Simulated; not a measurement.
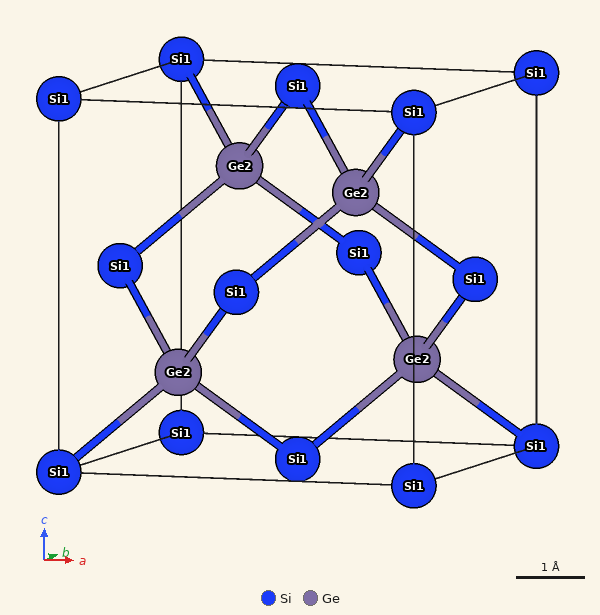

The starting point is a symmetric starting cell of SiGe. A ball-and-stick model of the conventional cell (4 times the calculation's cell), seen slightly off an axis. Lengths and directions refer to the drawn axes.

All numbers below come from DFT PBEsol, scalar-relativistic, plane waves, PAW. Settings: plane-wave cutoff 420 eV; k-point mesh 12 × 12 × 12; occupations gaussian; smearing width 0.05 eV; no spin polarisation.

Now this is done to it. All lengths are scaled by +1.0 % (volume +2.9 %), the atoms keeping their fractional coordinates. No relaxation follows. The starting cell wasn't computed here and needn't be at equilibrium, so the pressure needn't be due to the change alone.

Input file:
```yaml
crystal:
  lattice:
    - [0.0, 2.7984007722, 2.7984007722]
    - [2.7984007722, 0.0, 2.7984007722]
    - [2.7984007722, 2.7984007722, 0.0]
  atoms:
    - { symbol: Si, position: [0.0, 0.0, 0.0] }
    - { symbol: Ge, position: [0.75, 0.75, 0.75] }
basis:
  ecutwfc: 420
kpoints:
  mp_grid: { grid: [12, 12, 12] }
hamiltonian:
  xc: pbesol
scf:
  occupations: { method: gaussian, width: 0.05 }
output:
  forces: true
  stress: true
  eigenvalues: true
  populations: true
```

Command:
```bash
dft run input.yaml --threads 1 --pin off --max-ram 1331MiB --backend cpu --events-out ev --progress --plain --runs-dir out
```

### What does the calculation give for the changed structure?

Some distances before and after: Ge–Si 2.400 → 2.423 Å. The space group stays F-43m (No. 216). The pressure is −2.3 GPa (not all of it need come from the change, since the unchanged cell can be under pressure at this level too). All forces vanish by symmetry.

Timing: the PBEsol single point behind this (2 atoms in its input) took 11 s (wall time) on one thread (processor not recorded). The program was a development build.
